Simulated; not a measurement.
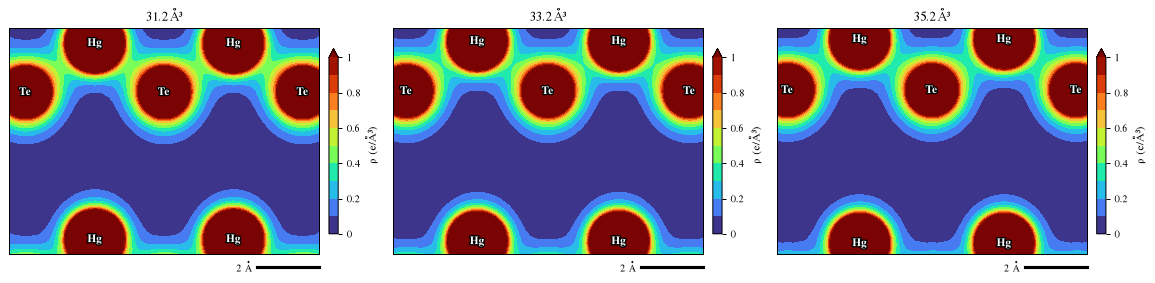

HgTe. The valence pseudo-density of cells scaled evenly to different volumes (given per atom above each panel), on the (011̄) plane of each (indices in the axes of the cell below), at one length scale and on one colour scale.

Computed with Kohn-Sham DFT of a periodic cell, PBE, built-in PAW.

Core electrons are frozen (PAW), and the valence fields are smoothed inside the atomic spheres.

The largest cell:

```
Hg Te
1.0
     0.00000    3.27755    3.27755
     3.27755    0.00000    3.27755
     3.27755    3.27755    0.00000
Hg Te
1 1
Direct
  0.00000 0.00000 0.00000
  0.75000 0.75000 0.75000
```

| volume (Å³/atom) | Hg–Te contact in the plane (Å) | ρ at its midpoint (e/Å³) | pressure (GPa) | 
| --- | --- | --- | --- |
| 31.22 | 2.727 | 0.431 | 8.6 | 
| 33.22 | 2.784 | 0.393 | 4.6 | 
| 33.88 | 2.802 | ? | ? | 
| 35.21 | 2.838 | 0.361 | 1.7 | 

**Estimate the missing row, and compare with the calculation.**

Over the known rows ln ρ falls by 1.60 per Å of Hg–Te distance (a least-squares line), which gives 0.382 e/Å³ at 2.802 Å; the calculation gives 0.382 e/Å³. For the pressure, a straight line in volume between the neighbouring rows gives 3.6 GPa; the calculation gives 3.5.

Cost: 4 timed runs behind this (PBE single point; inputs of 2 atoms) needed 1.1 to 1.2 s of wall time each, on 2 threads of Intel Xeon 6975P-C (Granite Rapids). Launch command: `dft run input.yaml --threads 2 --pin off --max-ram 5632MiB --backend cpu --events-out ev --progress --plain --runs-dir out`. The hosts were shared, and the program was a development build.
